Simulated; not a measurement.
System: TaSi₂, space group P6_222 (No. 180).

Structure:
```cif
data_structure
_symmetry_space_group_name_H-M 'P 1'
_symmetry_Int_Tables_number 1
_cell_length_a 4.7797
_cell_length_b 4.7797
_cell_length_c 6.5552
_cell_angle_alpha 90.000
_cell_angle_beta 90.000
_cell_angle_gamma 120.000
_cell_volume 129.69
loop_
_atom_site_label
_atom_site_type_symbol
_atom_site_fract_x
_atom_site_fract_y
_atom_site_fract_z
_atom_site_occupancy
Ta1 Ta 0.50000 0.00000 0.50000 1
Ta2 Ta 0.50000 0.50000 0.83333 1
Ta3 Ta 0.00000 0.50000 0.16667 1
Si1 Si 0.15831 0.31662 0.50000 1
Si2 Si 0.84169 0.15831 0.83333 1
Si3 Si 0.68338 0.84169 0.16667 1
Si4 Si 0.84169 0.68338 0.50000 1
Si5 Si 0.15831 0.84169 0.83333 1
Si6 Si 0.31662 0.15831 0.16667 1
```

Computed with an electronic-structure code: third-order Birch-Murnaghan fit to density functional energies at scaled volumes of the given relaxed cell, shape and atoms relaxed at each volume (as far as symmetry leaves them free); energies count from the fitted minimum; plane waves with PAW datasets, Γ-centred k mesh. Level: r2SCAN, no spin polarisation.

- wave cutoff: 500 eV
- k mesh: 12×12×6
- occupations: Gaussian
- smearing width: 0.1 eV

Describe the result: the energy above the minimum and pressure against volume. The volume takes the values 13.546, 13.978, 14.410, 14.843, 15.275 Å³/atom.

A third-order Birch–Murnaghan fit gives V0 = 14.41 Å³/atom, B0 = 194 GPa and B′ = 4.3. The energy above the minimum is 35.0 meV/atom at volume 13.546 Å³/atom and 28.4 meV/atom at 15.275 Å³/atom; the lowest computed point is at volume 14.410 Å³/atom (0.0 meV/atom), and no other minimum shows among the points. The pressure falls from 13.71 GPa at volume 13.546 Å³/atom to −9.96 GPa at 15.275 Å³/atom, and changes sign near 14.41 Å³/atom. The solid is metallic at every point.

```csv
volume (Å³/atom),energy above the minimum (meV/atom),pressure (GPa)
13.546,35.0,13.71
13.978,8.3,6.30
14.410,0.0,-0.01
14.843,7.5,-5.39
15.275,28.4,-9.96
```

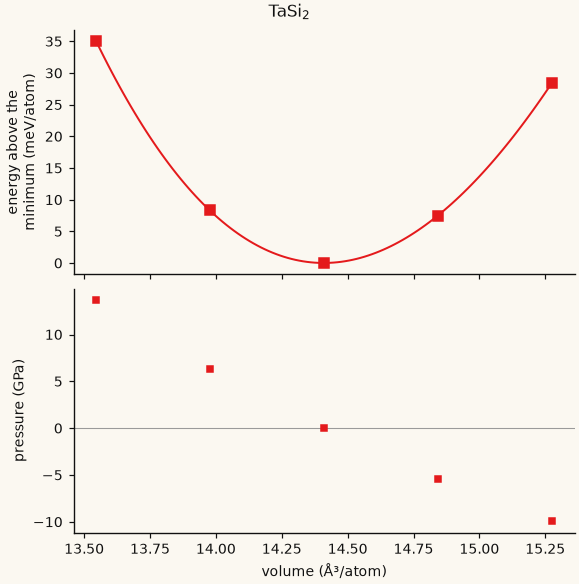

Wall time of the runs with 9 atoms in the input, where recorded: r2SCAN cell relaxation, 4.2 min; r2SCAN fixed-volume relaxation (4 runs), 3.9 to 4.8 min each. They ran on 2 threads of Intel Xeon at 2.5 GHz (Skylake/Cascade Lake). Launch command: `dft run input.yaml --threads 2 --pin off --max-ram 5120MiB --backend cpu --events-out ev --progress --plain --runs-dir out`. This isn't a like-for-like benchmark. The hosts were shared, so the times are rough. The program was a development build.
